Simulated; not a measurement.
System: YbAl2.

```
Yb Al
1.0
     7.97305    0.00000    0.00000
     0.00000    7.97305    0.00000
     0.00000    0.00000    7.97305
Yb Al
8 16
Direct
  0.25000 0.25000 0.25000
  0.75000 0.75000 0.25000
  0.75000 0.25000 0.75000
  0.25000 0.75000 0.75000
  0.00000 0.00000 0.00000
  0.50000 0.50000 0.00000
  0.50000 0.00000 0.50000
  0.00000 0.50000 0.50000
  0.87500 0.12500 0.37500
  0.37500 0.62500 0.37500
  0.37500 0.12500 0.87500
  0.87500 0.62500 0.87500
  0.62500 0.12500 0.12500
  0.12500 0.62500 0.12500
  0.12500 0.12500 0.62500
  0.62500 0.62500 0.62500
  0.62500 0.37500 0.37500
  0.12500 0.87500 0.37500
  0.12500 0.37500 0.87500
  0.62500 0.87500 0.87500
  0.87500 0.37500 0.12500
  0.37500 0.87500 0.12500
  0.37500 0.37500 0.62500
  0.87500 0.87500 0.62500
```

Space group Fd-3m; a structure from a database of computed crystals, not necessarily the ambient phase; computed without spin polarisation; no Hubbard U on the f states and no spin–orbit coupling.

Level of theory: DFT PBEsol, plane waves, PAW.

### What can the converged valence pseudo-density and electron localisation function tell about the bonding?

Al–Al (2.82 Å): the density is about 0.21 e/Å³ at the midpoint; the ELF peaks at about 0.70 between the atoms.
Yb–Al (3.31 Å): the density is about 0.13 e/Å³ at the midpoint; the ELF peaks at about 0.65 in the valence shell of Al, 1.1 Å from its nucleus, and drops to about 0.10 between the two atoms.
Yb–Yb (3.45 Å): the density is about 0.08 e/Å³ at the midpoint; the ELF is about 0.05 at the midpoint; no localised pair shows between them.

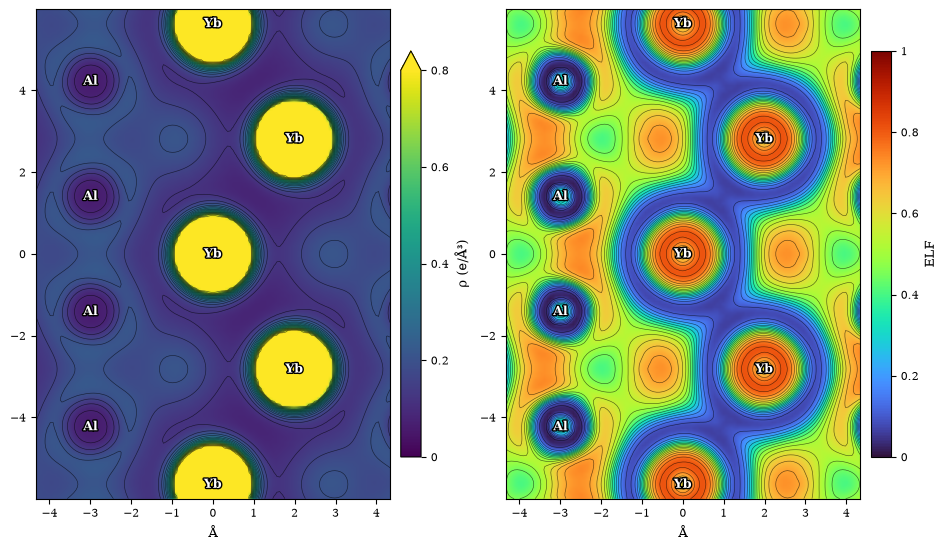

Computed valence pseudo-density and electron localisation function on the (110) plane of the conventional cell, in this order. 

In a PAW calculation such maps are meaningful between the atoms, not at the nuclei.

The run behind this (6 atoms in its input) took 31 s (wall time) on one thread of Arm Neoverse V1. The host was shared, and the program was a development build.
